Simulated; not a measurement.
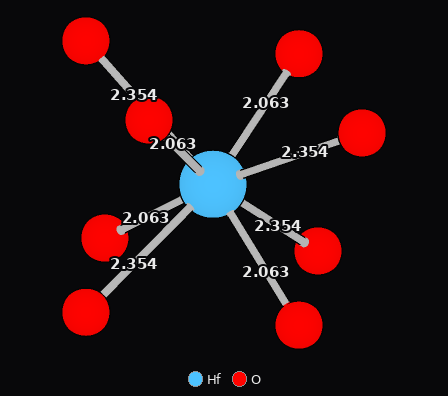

The surroundings of site Hf1 (at 0.500, 0.500, 0.500) in HfO₂ (P4_2/nmc, No. 137), with bond lengths in Å.

Source of the atomic positions: the geometry relaxed in a fixed cell with the program, DFT PBE, scalar-relativistic, plane waves, PAW.

```yaml
crystal:
  lattice:
    - [3.55802, 0.00000, 0.00000]
    - [0.00000, 3.55802, 0.00000]
    - [0.00000, 0.00000, 5.17186]
  atoms:
    - { symbol: Hf, position: [0.50000, 0.50000, 0.50000] }
    - { symbol: Hf, position: [0.00000, 0.00000, 0.00000] }
    - { symbol: O, position: [0.00000, 0.50000, 0.70182] }
    - { symbol: O, position: [0.50000, 0.00000, 0.79818] }
    - { symbol: O, position: [0.50000, 0.00000, 0.29818] }
    - { symbol: O, position: [0.00000, 0.50000, 0.20182] }
```

Bond valence s = exp((R0 − d)/b), R0 fitted to published crystal structures with b = 0.37 Å; R0 in Å: Hf4+–O 1.921.

> Calculate the bond-valence sum of Hf1 from the bonds drawn.

4 × 0.681 + 4 × 0.310 = 3.97 v.u., against a formal valence of 4: a close match.

> And over the whole structure?

```
site              x, y, z  formal valence  bond-valence sum  difference
 Hf1  0.500, 0.500, 0.500              +4              4.02        0.02
  O1  0.000, 0.500, 0.702              −2              2.01        0.01
```

These sums include all anions within 5 Å. The global instability index (root mean square of the differences over all atoms) is 0.01 v.u.: little strain. Cells relaxed with PBE tend to have slightly long bonds, which would lower such sums; a cell held at other lengths needn't follow.

Run time: the PBE relaxation behind this (6 atoms in its input) took 21 s of wall time on one thread of Intel Xeon Platinum 8375C (Ice Lake). The command was `dft run input.yaml --threads 1 --pin off --max-ram 2560MiB --backend cpu --events-out ev --progress --plain --runs-dir out`. The host was shared with other jobs. The program was a development build.
